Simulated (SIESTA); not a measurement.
# A series of single points on Mg

System: Mg (P6₃/mmc, 2 atoms in the cell).
Method: Kohn-Sham DFT of a periodic cell, PBEsol, PseudoDojo 0.4 standard, converted to PSML, no spin polarisation (SIESTA 5.4.2).

The 7 runs differ only in the geometry, by an even scaling of the cell at fixed fractional positions. The structure derives from an entry of the Crystallography Open Database.

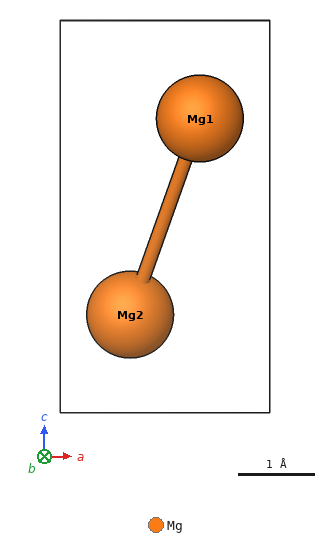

Figure 1. The structure of run 4 (ball-and-stick view of the cell of the calculation, along the b axis; atoms are numbered from 1 in the order of the input). An atom can appear more than once, as a periodic image.

## Input of run 4
```
SystemName                      Magnesium
SystemLabel                     Mg
NumberOfSpecies                 1
NumberOfAtoms                   2
%block ChemicalSpeciesLabel
  1  12 Mg
%endblock ChemicalSpeciesLabel

LatticeConstant                 1.0 Ang
%block LatticeVectors
     3.2093000000     0.0000000000     0.0000000000
    -1.6046500000     2.7793353284     0.0000000000
     0.0000000000     0.0000000000     5.2103000000
%endblock LatticeVectors
AtomicCoordinatesFormat         Fractional
%block AtomicCoordinatesAndAtomicSpecies
     0.6666666667     0.3333333333     0.7500000000  1  Mg
     0.3333333333     0.6666666667     0.2500000000  1  Mg
%endblock AtomicCoordinatesAndAtomicSpecies

%block kgrid.MonkhorstPack
   10   0   0  0.0
    0  10   0  0.0
    0   0   5  0.0
%endblock kgrid.MonkhorstPack
XC.Functional                   GGA
XC.Authors                      PBEsol
PAO.BasisSize                   DZP
PAO.EnergyShift                 0.003 Ry
Mesh.Cutoff                     800 Ry
OccupationFunction              FD
ElectronicTemperature           0.05 eV
MaxSCFIterations                120
SCF.MustConverge                false
SCF.Mixer.Method                Pulay
SCF.Mixer.Weight                0.25
SCF.Mixer.History               8
SCF.DM.Tolerance                5.0e-05
SCF.H.Tolerance                 1.0e-03 eV
WriteForces                     true
Charge.Mulliken                 end
Charge.Hirshfeld                end
Charge.Voronoi                  end
SaveRho                         true
SaveElectrostaticPotential      true
%block PAO.Basis
  Mg 4
  n=2 0 2
    2.604 0.000
  n=3 0 2
    8.229 0.000
  n=2 1 2
    2.943 0.000
  n=3 1 1
    8.229
%endblock PAO.Basis
```

Command:
```bash
siesta Mg.fdf > Mg.out 2>&1
```

Run 3 has the same physical settings and fractional positions; its lattice vectors (Å) are:
```
   3.187760    0.000000    0.000000
  -1.593880    2.760682    0.000000
   0.000000    0.000000    5.175330
```

## Results, with one run withheld

```csv
run,volume per atom (Å³),"free energy per atom, from the lowest run given (meV)",pressure (GPa)
1,21.843,13.00,2.82
2,22.308,6.18,1.90
3,22.772,?,?
4,23.237,0.00,0.28
5,23.702,0.23,−0.43
6,24.167,2.45,−1.09
7,24.631,6.79,−1.69
```

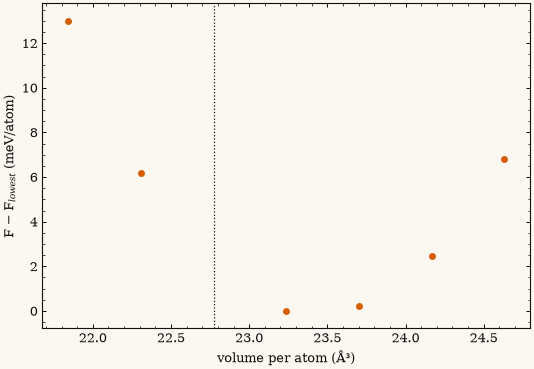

Figure 2. Free energy per atom of the runs given; the dotted line marks run 3.

Fit the runs given and predict run 3.

A cubic polynomial in V^(−2/3) (the Birch–Murnaghan form), fitted to the 6 runs given, misses them by at most 0.07 meV per atom. With x = V^(−2/3) − 0.12265 Å⁻², it reads F = −0.10308 + 387.82 x + 4.0628e+05 x² − 3.2987e+06 x³ (meV per atom). At run 3 it gives 1.93 meV per atom, and the run itself gives 1.92. The slope of the fit gives a pressure −dF/dV of 1.07 GPa there, and the run prints 1.06 GPa. The fit has its minimum at 23.417 Å³ per atom, where V d²F/dV² gives 37.3 GPa. Cell shape and fractional positions are held, so this is the stiffness under even scaling; the relaxed bulk modulus wasn't computed.

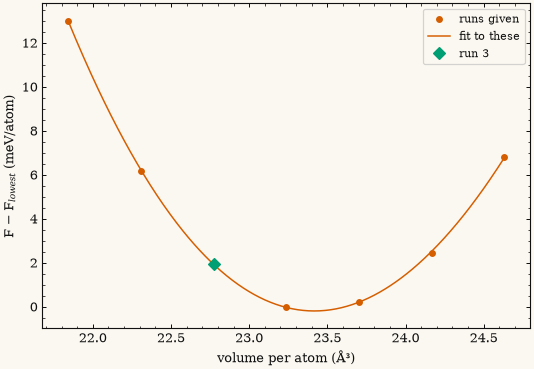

Figure 3. The fit and the withheld run.

## Some lines of the output (run 3)
```
[...]
outcell: Cell volume (Ang**3)        :     45.5449
stepf: Fermi-Dirac step function
siesta: Etot    =     -3226.811150
siesta: FreeEng =     -3226.820898
        iscf     Eharris(eV)        E_KS(eV)     FreeEng(eV)     dDmax    Ef(eV) dHmax(eV)
siesta: E_KS(eV) =            -3226.8635
siesta: E_KS - E_eggbox =     -3226.8635
siesta: Etot    =     -3226.863527
siesta: FreeEng =     -3226.874019
siesta:         Fermi =      -3.672115
siesta: Cell volume =         45.544933 Ang**3
    Orbital volume contribution        =           2.088015 eV
```

Notes: Points of doubt noted for this run: mulliken charges mean little with such far-reaching orbitals. With a small basis of atomic orbitals these values can differ much from converged plane-wave results.

Timing: 7 timed runs behind this (PBEsol single point; inputs of 2 atoms) took 14 to 16 s of wall time each (median 16 s), on one thread of Arm Neoverse V1. The hosts were shared with other jobs, which can slow a run.
